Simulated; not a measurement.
System: Ba₂ZrS₄, space group I4/mmm (No. 139).

Input of the run:
```
crystal:
  lattice:
    - [-2.4631339931, 2.4631339931, 7.7858438867]
    - [2.4631339931, -2.4631339931, 7.7858438867]
    - [2.4631339931, 2.4631339931, -7.7858438867]
  atoms:
    - { symbol: Ba, position: [0.6410215269, 0.6410215269, 0.0] }
    - { symbol: Ba, position: [0.3589784731, 0.3589784731, 0.0] }
    - { symbol: Zr, position: [0.0, 0.0, 0.0] }
    - { symbol: S, position: [0.5, 0.0, 0.5] }
    - { symbol: S, position: [0.0, 0.5, 0.5] }
    - { symbol: S, position: [0.8357978732, 0.8357978732, 0.0] }
    - { symbol: S, position: [0.1642021268, 0.1642021268, 0.0] }
kpoints:
  mp_grid: { grid: [6, 6, 6] }
hamiltonian:
  xc: pbesol
scf:
  occupations: { method: fixed }
phonons:
  method: dfpt
  dielectric: true
  qpoints: [[0, 0, 0]]
  rigid_motions: translations
```

Command:
```bash
dft run input.yaml --threads 4 --pin off --max-ram 7372MiB --backend cpu --events-out ev --progress --plain --runs-dir out
```

Method: perturbation theory at the zone centre of a relaxed insulator, optical modes (intensities summed over a level), dielectric tensors and Born charges, a negative frequency is imaginary, spin-unpolarised plane waves. Level: PBEsol.

| setting | value |
| --- | --- |
| periodic directions | 3 |
| potentials | PAW |
| wave cutoff | 420 eV |
| k mesh | 6×6×6 |

Describe the result: the infrared spectrum of the zone-centre phonons.

The strongest infrared line is at 371.3 cm⁻¹, followed by 76.4 (71 % of it), 267.2 (38 % of it) and 98.8 (30 % of it).

```
frequency (cm⁻¹)  degeneracy  infrared ((debye/Å)²/amu)
            17.5           2                       3.26
            51.8           2                          0
            76.4           2                         41
            98.8           2                       17.3
           113.2           1                          0
           120.8           2                          0
           125.0           1                       3.34
           138.8           1                          0
           162.9           1                         14
           267.2           1                       21.9
           313.1           1                          0
           371.3           2                       57.6
```

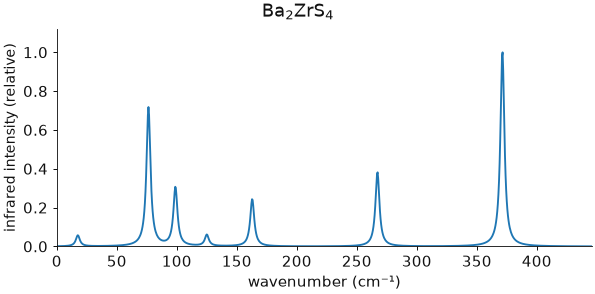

Lines are broadened by Lorentzians of 4 cm⁻¹ full width; the spectrum is scaled to its strongest line. These are zero-field (TO) frequencies; inactive modes don't show.

Keep in mind: response not fully shown to be converged on the k mesh.

The PBEsol phonon run behind this took 3.5 min of wall time on 4 threads of AMD EPYC 9R45 (Zen 5), with a peak memory of 4 GiB. The host was shared with other jobs. The program was a development build.
